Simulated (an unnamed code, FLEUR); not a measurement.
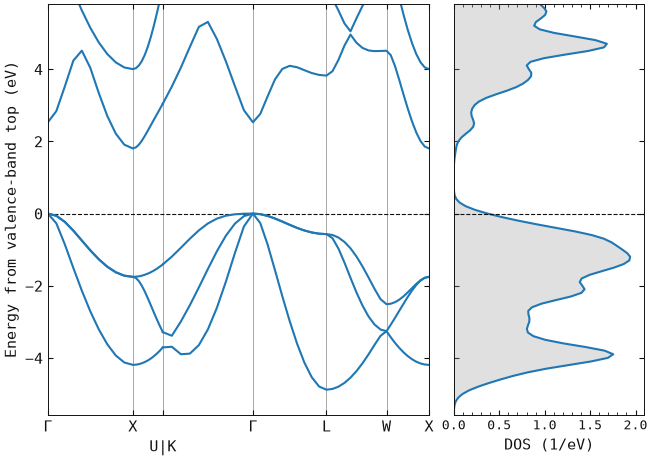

Band structure and density of states. Energies are counted from the top of the valence band. The DOS curve is built from the levels of the k mesh with Gaussians 0.55 eV wide, which also blur the band edges; ripples of that width can come from the mesh.

### Which of these calculations gave it?
A. CsCl-type RuAl, space group Pm-3m (No. 221), 2 atoms in the cell (cubic a = 2.992 Å); RPBE
B. SrC2, space group I4/mmm (No. 139), 3 atoms in the primitive cell (a = 4.114 Å, c = 6.766 Å (tetragonal axes)); r2SCAN
C. rocksalt MgSe, space group Fm-3m, 2 atoms in the primitive cell, relaxed with r2SCAN (cubic a = 5.473 Å); PBE
D. rocksalt SnS, space group Fm-3m (No. 225), 2 atoms in the primitive cell (cubic a = 5.800 Å); PBE0

C. A semiconductor. The gap along this path is 1.80 eV and indirect, from the valence-band top at Γ to the conduction-band bottom at X; the smallest direct gap is 2.53 eV, at Γ. Three bands meet at the valence-band top at Γ: it is triply degenerate (spin aside). The top valence band spans 2.5 eV and the lowest conduction band 3.5 eV. A face-centred cubic lattice: the path Γ–X–U|K–Γ–L–W–X runs through the special points of its Brillouin zone.

Method: PBE, unnamed-code PAW set, no spin polarisation, no spin-orbit coupling, 8×8×8 k mesh, 420 eV cutoff, Fermi-Dirac smearing of 0.02 eV (unnamed code).

Spin-orbit coupling is left out, which matters for Se. LDA, GGA and most meta-GGA functionals understate gaps.

Wall time of the runs: RPBE band structure in the unnamed code (2 atoms), 1.1 s on 2 threads; PBE band structure in the unnamed code (2 atoms), 2.4 s on 2 threads; PBE0 band structure in the unnamed code (2 atoms), 71 s on 2 threads. They ran on various Arm Neoverse processors. The times give a sense of scale, and aren't a controlled comparison. The hosts were shared with other jobs. The unnamed code was a development build.
